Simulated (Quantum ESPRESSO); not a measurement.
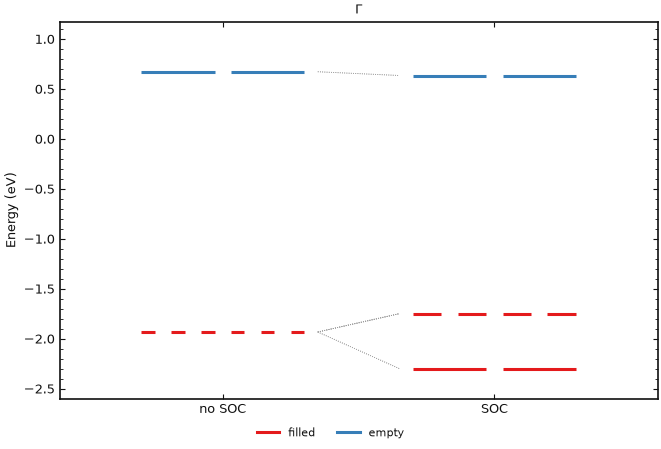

Levels at Γ, each bar one state with spin counted. Zero is the valence top without spin-orbit coupling, and the two sets are aligned on the mean of the six top valence states at Γ.

System: rocksalt AgBr, space group Fm-3m, 2 atoms in the primitive cell; cubic a = 5.740 Å. Run without spin-orbit coupling: PBE with D3(BJ) dispersion, PseudoDojo 0.4.1 SR PBE standard, 8×8×8 k mesh, 1116 eV cutoff, Fermi-Dirac smearing of 0.05 eV (Quantum ESPRESSO). Run with it: PBE, PseudoDojo 0.4 FR PBE standard, 3×3×3 k mesh, 1116 eV cutoff, Fermi-Dirac smearing of 0.05 eV (Quantum ESPRESSO). Neither carries moments.

> How does spin-orbit coupling split the valence top at Γ?

The threefold valence top at Γ (six states with spin) splits into a fourfold level on top and a twofold one 0.55 eV below it, the split-off level.

> What happens to the direct gaps?

The vertical gap goes from 2.61 to 2.38 eV at Γ.

The two runs use different potential files, which adds a little to the differences. LDA, GGA and most meta-GGA functionals understate gaps. with SOC: the k mesh is coarse, so the values aren't converged.

Wall time of the runs with 2 atoms in the input: PBE single point with spin-orbit coupling, 11 s on 2 MPI ranks of Arm Neoverse V2; PBE+D3(BJ) single point, 37 s on one thread of Arm Neoverse V1. The times give a sense of scale, and aren't a controlled comparison. The hosts were shared with other jobs, which can slow a run. The version of Quantum ESPRESSO was 7.5.
